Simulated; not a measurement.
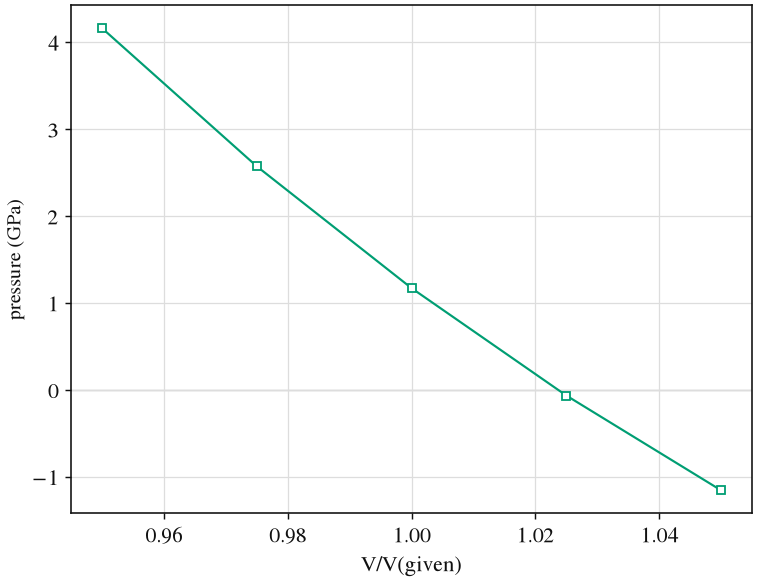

Plotted: pressure against V/V(given).

Computed with an electronic-structure code: periodic Kohn-Sham DFT of a crystal at fixed atoms, scaled to the stated factor times the given cell; pressure positive in compression. Level: PBE.

**For which of these solids was it computed?**
A. TiRh, P4/mmm (No. 123), 15.0 Å³/atom
B. TiPt, Pm-3m (No. 221), 16.3 Å³/atom
C. CaSe, Fm-3m (No. 225), 25.8 Å³/atom
D. ZrB, Fm-3m (No. 225), 12.6 Å³/atom

C, CaSe: pressure from −1.155 GPa to 4.164 GPa. The others give: TiPt, pressure from −8.2 GPa to 5.9 GPa; TiRh, pressure from −9.3 GPa to 13.9 GPa; ZrB, pressure from 19.8 GPa to 54.1 GPa.

For TiPt, limits of the calculation: no spin-orbit coupling on heavy atoms.

For TiRh, limits of the calculation: field gradient without spin-orbit coupling on heavy atoms; no gap: field gradients move with the k mesh; the atomic fractions, and in a volume scan the shape, are frozen while scaling, which makes layered, chain and framework solids too stiff.

For ZrB, limits of the calculation: the volumes run don't bracket the minimum of the energy, so any equilibrium value is extrapolated.

Cost: 20 timed runs behind this (inputs of 2 atoms) took 2.6 to 15 s of wall time each (median 4.4 s), on one thread (processor not recorded). The program was a development build.
